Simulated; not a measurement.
**ZnSe: band-structure calculation**

The run: band-structure calculation of ZnSe (F-43m, 2 atoms in the cell). Method and program: DFT PBE, scalar-relativistic, plane waves, PAW, no spin polarisation.

The structure comes from a database or a generator, so it may or may not be a known phase. Figures and captions count atoms from 1; the log counts them from 0 in places.

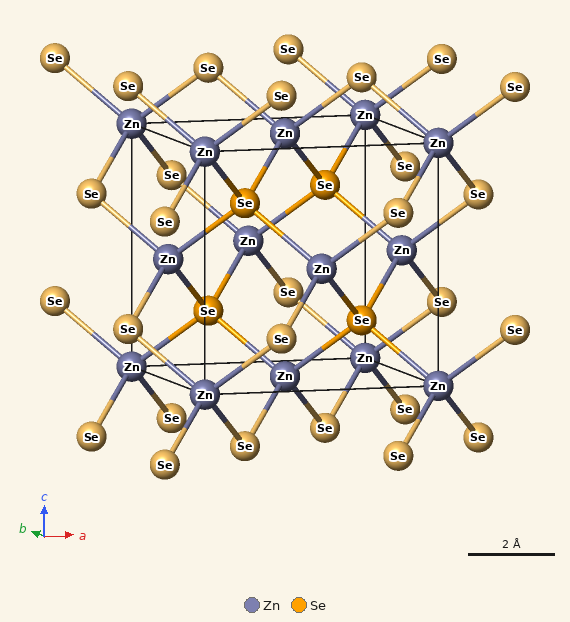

Fig. 1: The structure as given in the input (ball-and-stick view of the cell 4 times as large as that of the calculation, set on its symmetry axes, seen slightly off an axis; neighbours outside the cell are drawn fainter). An atom can appear more than once, as a periodic image.

Key numbers

- outcome: converged
- space group (tolerance 0.01 Å): F-43m (216)
- electrons treated: 28
- free energy: −8789.5364 eV
- Fermi energy: 6.901 eV
- gap on the k-point mesh: 1.15 eV
- gap on the band path: 1.15 eV
- pressure: 0.03 GPa
- largest force (length of the vector): under 0.001 eV/Å
- hardware: 1 thread of Arm Neoverse V1, 24 GiB of memory available, shared host
- wall time: 25 s
- peak memory: 0.32 GiB

Input file
```yaml
crystal:
  lattice:
    - [0.0, 2.8659201419, 2.8659201419]
    - [2.8659201419, 0.0, 2.8659201419]
    - [2.8659201419, 2.8659201419, 0.0]
  atoms:
    - { symbol: Zn, position: [0.0, 0.0, 0.0] }
    - { symbol: Se, position: [0.25, 0.25, 0.25] }
basis:
  ecutwfc: 420
kpoints:
  mp_grid: { grid: [8, 8, 8] }
  band_path:
    path:
      - [[0.0, 0.0, 0.0], [-0.5, -0.5, 0.0], [-0.375, -0.375, 0.25]]
      - [[-0.375, 0.0, 0.375], [0.0, 0.0, 0.0], [0.0, 0.0, 0.5], [-0.5, -0.25, 0.25], [-0.5, -0.5, 0.0]]
    npoints: 14
hamiltonian:
  xc: pbe
scf:
  occupations: { method: gaussian, width: 0.02 }
  n_extra_bands: 6
output:
  forces: true
  stress: true
  eigenvalues: true
  populations: true
  dos: { projected: true, de: 0.02, nscf_kmesh: { grid: [12, 12, 12] } }
  bader: true
  write_density: true
  write_potential: true
  elf: true
  volumetric_format: npy
```

Launched with:
```bash
dft run input.yaml --threads 1 --pin off --max-ram 2560MiB --backend cpu --events-out ev --progress --plain --runs-dir out
```

Output
```
scf.n_extra_bands = 6 over 14 filled bands (N_el = 28.0): the run solves 20 bands
Engine: dft, aarch64-unknown-linux-gnu
Pseudopotentials: kind: paw
Pseudopotential: Zn, paw, valence charge 12, recommended cutoff 420 eV (normal), Zn.paw
Pseudopotential: Se, paw, valence charge 16, recommended cutoff 420 eV (normal), Se.paw
Functional definition: PBE
  parameter kappa = 0.804
  parameter beta = 0.06672455060314922
  exchange = pbe_x(kappa = kappa, mu = beta*pi^2/3)
  correlation = pbe_c(beta = beta)
Crystal: 2 atoms, lattice volume = 47.078 Å³
Basis set: ecut = 420 eV, 941 PW (Γ), exchange–correlation on 60×60×60 points (8 copies of the dense FFT grid, shifted against one another)
Bands: 20, of which v1, the nominal top of the filled ones, is band 14 counted from 1 (13 counted from 0)
Symmetry: 24 space group operations
Space group: F-43m (ITA 216), of the structure as read, at distance tolerance 3.6e-5 Å
k-points: 29 of 512 (time reversal used)
Non-local potential: Zn, projectors of the file, l = 0: 2, l = 1: 2, l = 2: 3, l = 3: 1
Non-local potential: Se, projectors of the file, l = 0: 2, l = 1: 2, l = 2: 3, l = 3: 1
PAW form: soft (Blöchl's): semilocal exchange-correlation on the pseudo side does not see the compensation charge
PAW one-centre angular grid: Zn, 590 points (default); XC on 64 Gauss nodes
PAW one-centre angular grid: Se, 590 points (default); XC on 64 Gauss nodes
Initial density: superposition of atomic densities (neutral atoms: chi_scale 0, normalization atom), corrected by the library's trained network
Initial wavefunctions: pseudopotential atomic-orbital guess
Functional: x = pbe(κ = 0.804, μ = 0.2195149727645171), c = pbe(β = 0.06672455060314922)
SCF iter   1: F=—  HF=-8789.536558 eV  |F-HF|=—  |Δ(HF+E_count)|=         —  Δρ=7.88e-4  dr2=4.88e-4  ethr=1.77e-3  ⟨swp⟩=6.0  Hψ=2967  notcnv=0
preconditioner: auto → none  [insulator: Δε(μ)=1.147 eV  Ē_g=13.440 eV  σ=0.020 eV  W_gap=1.00  n_scr=14 (ndim 8)  ℏωp=23.0 eV  f_vac=0.132  D(μ)=0.00/eV (n_scr^D=0)  ε∞_Penn≈3.9]
SCF iter   2: F=—  HF=-8789.536339 eV  |F-HF|=—  |Δ(HF+E_count)|=   2.19e-4  Δρ=4.63e-4  dr2=5.32e-5  ethr=1.74e-6  ⟨swp⟩=2.3  Hψ=1123  notcnv=0  defer=43
SCF iter   3: F=—  HF=-8789.536353 eV  |F-HF|=—  |Δ(HF+E_count)|=   1.34e-5  Δρ=1.96e-4  dr2=1.23e-5  ethr=1.90e-7  ⟨swp⟩=2.0  Hψ=768  notcnv=0  defer=43
SCF iter   4: F=—  HF=-8789.536355 eV  |F-HF|=—  |Δ(HF+E_count)|=   2.33e-6  Δρ=7.77e-5  dr2=1.24e-6  ethr=4.39e-8  ⟨swp⟩=2.0  Hψ=768  notcnv=0  defer=43
iter 5 did not close the SCF: its close was put off for the readings that it lacked (scf_convergence_deferred on its scf_iter line)
SCF iter   5: F=-8789.536360 eV  HF=-8789.536360 eV  |F-HF|=4.20e-8  |Δ(HF+E_count)|=   5.10e-6  Δρ=1.13e-5  dr2=6.99e-8  ethr=4.42e-9  ⟨swp⟩=2.0  Hψ=799  notcnv=0  defer=43
SCF iter   6: F=-8789.536360 eV  HF=-8789.536360 eV  |F-HF|=1.10e-9  |Δ(HF+E_count)|=   7.60e-9  Δρ=3.92e-6  dr2=6.23e-9  ethr=2.50e-10  ⟨swp⟩=8.0  Hψ=3672  notcnv=0
SCF 1 converged in 6 iterations: F = -8789.536360 eV  dr2 = 6.23e-9
  greatest PAW one-centre occupation: 1.000 electrons in one spin orbital (limit 2), on the Se atom at site 1 (counted from 0), in its partial waves of l = 2
NSCF: frozen V_eff on 86 k-points
NSCF: frozen V_eff on 72 k-points
SCF converged after 6 iterations
Free energy (F): -8789.536360 eV
Harris-Foulkes:  -8789.536360 eV  (|F-HF|=1.10e-9)
Internal energy: -8789.536360 eV  (E = F + TS)
E sigma→0 (E₀):  -8789.536360 eV
Fermi energy:    6.900753 eV
--- Per-component energies (eV) ---
  E_band       = -391.606686
  E_kinetic    = 249.347332
  E_local      = -4441.557910  (includes V_loc(G=0)·N_el)
  E_nonlocal   = 18.687344
  E_hartree    = 2055.234900
  E_xc         = -241.035040
  E_vxc        = -149.662924  (∫ρ·V_xc dr)
  E_paw        = -3739.764497  (= ΣΔE_a)
  E_vpaw       = -178.885372  (= ΣTr[D̂ρ^β])
  E_aug_tail   = -0.000935  (compensation charges beyond the density's cutoff)
  E_ewald      = -2690.447554
  E_smearing   = -0.000000  (= −TS)
  E_closure    = 0.000000  (closes the sum)
  Σ components = -8789.536360   (vs F -8789.536360, Δ=0.00e0)
--- Forces (eV/Å), atoms counted from 1 ---
  atom   1  Zn     0.00000000    -0.00000000     0.00000000
  atom   2  Se    -0.00000000    -0.00000000    -0.00000000
  max |Σ_I F_I| component: 1.67e-16 eV/Å
--- Stress (GPa, compression-positive) ---
        0.029883       0.000000      -0.000000
        0.000000       0.029883       0.000000
       -0.000000       0.000000       0.029883
  P = ⅓ Tr σ = 0.0299 GPa (0.299 kbar)
--- Band table (eV; the first three rows and the last of 29) ---
  k-point 0: bands = ["-40.4596", "-40.4596", "-40.4596", "-40.4558", "-40.4558", "-6.7274", "-0.0999", "-0.0999", "-0.0999", "0.2410", "0.2410", "6.3233", "6.3233", "6.3233", "7.4778", "12.1425", "12.1425", "12.1425", "16.1203", "17.7389"]
  k-point 1: bands = ["-40.4596", "-40.4596", "-40.4596", "-40.4557", "-40.4557", "-6.6332", "-0.0911", "-0.0853", "-0.0853", "0.2398", "0.2398", "5.0278", "6.1808", "6.1808", "8.4726", "12.0587", "12.3849", "12.3849", "16.9735", "16.9735"]
  k-point 2: bands = ["-40.4596", "-40.4595", "-40.4595", "-40.4557", "-40.4557", "-6.3896", "-0.0530", "-0.0530", "-0.0329", "0.2413", "0.2413", "3.3642", "5.8746", "5.8746", "8.9823", "12.7525", "12.7525", "12.7936", "16.7344", "16.7344"]
  k-point 28: bands = ["-40.4595", "-40.4595", "-40.4593", "-40.4558", "-40.4557", "-5.7426", "0.0150", "0.0901", "0.2134", "0.2151", "0.5148", "1.8029", "3.6992", "3.8168", "11.7188", "11.8068", "13.2172", "14.0397", "17.7792", "19.9517"]
--- Löwdin populations: 2 sites ---
  site symbol       q [e]
     0     Zn     10.7748
     1     Se     17.0314
  spilling = 0.006922 (of n_electrons = 28.000000)
--- Bader charges: 2 sites ---
  site symbol  charge [e]  shift [e]
     0     Zn      0.7460     0.0004
     1     Se     -0.7460     0.0004
  estimated error of the sums over rays = 1.9e-4 e
```

File populations.tsv
```
# site	symbol	l	j	q
# orbitals = lowdin
# n_electrons = 28.000000
# spilling = 0.006922
0	Zn	0_4S	-	0.792279
0	Zn	2_3D	-	9.982506
1	Se	0_4S	-	1.893935
1	Se	1_4P	-	5.137554
1	Se	2_3D	-	9.999904
```

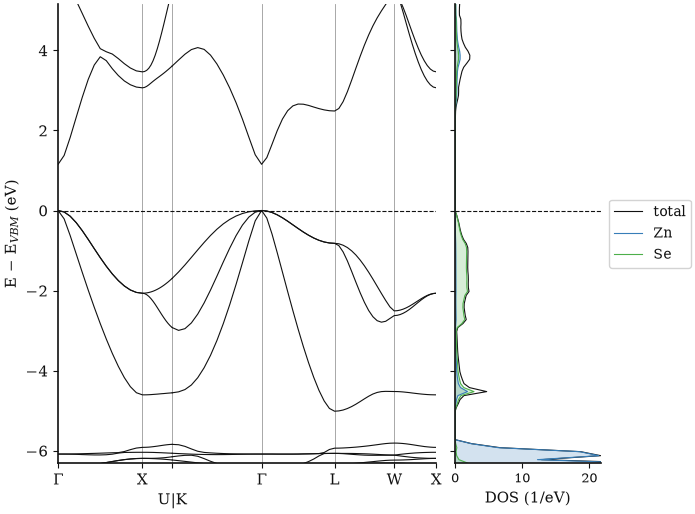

Fig. 2: Band structure along Γ–X–U|K–Γ–L–W–X and density of states (projected on Löwdin-orthogonalised atomic shells), with energies from the valence-band top. There is a gap of 1.15 eV on this path, direct, at Γ.

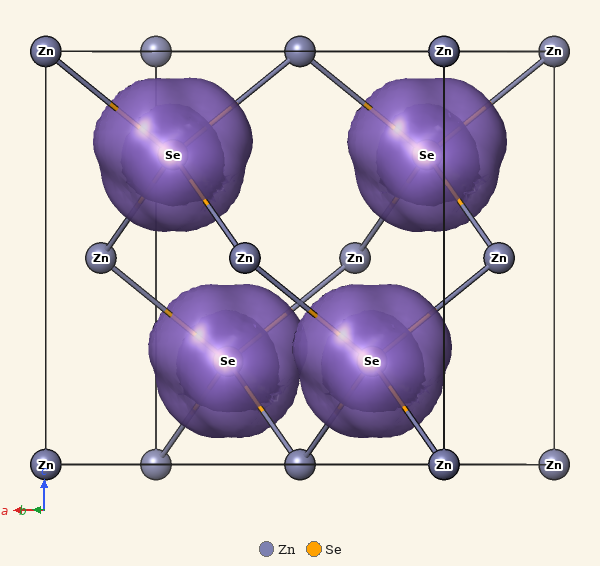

Fig. 3: Isosurface of the ELF at 0.75 (purple), seen at an oblique angle. Core shells and regions of very low density are left out. Sticks mark near contacts. The outline is the cell set on symmetry axes. Profiles from the grid: Zn–Se (2.48 Å): the ELF is about 0.60 at the midpoint. The plotted fields are those of the smooth pseudo-waves, so they aren't physical inside the PAW spheres.

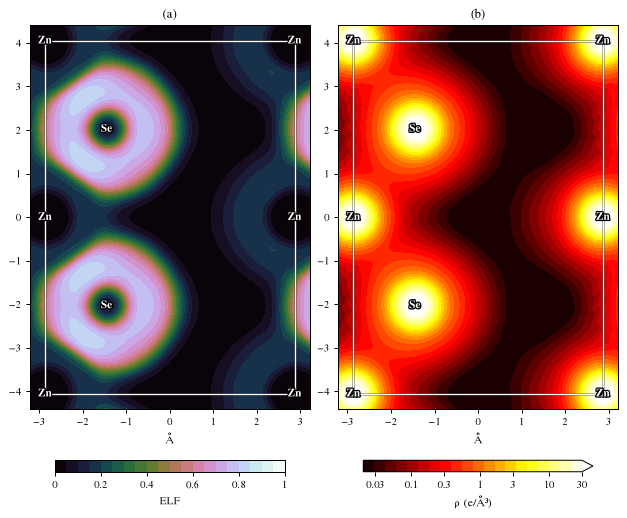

Fig. 4: (a) electron localisation function; (b) valence pseudo-density on the (110) plane of the conventional cell. Atoms in the plane: Zn and Se. Zn–Se (2.48 Å): ρ at the midpoint is about 0.44 e/Å³; the ELF is about 0.60 at the midpoint. Away from the nuclei the density in this plane falls to 0.01 e/Å³ at its lowest.

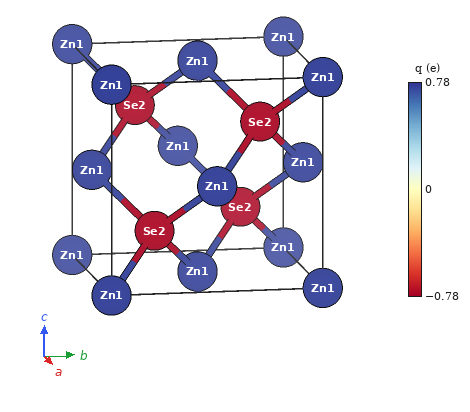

Fig. 5: Bader charges, as the colour of each atom (ball-and-stick view of the cell 4 times as large as that of the calculation, set on its symmetry axes, seen slightly off an axis; atoms are numbered from 1 in the order of the input). By element: Zn +0.75 and Se −0.75 e.
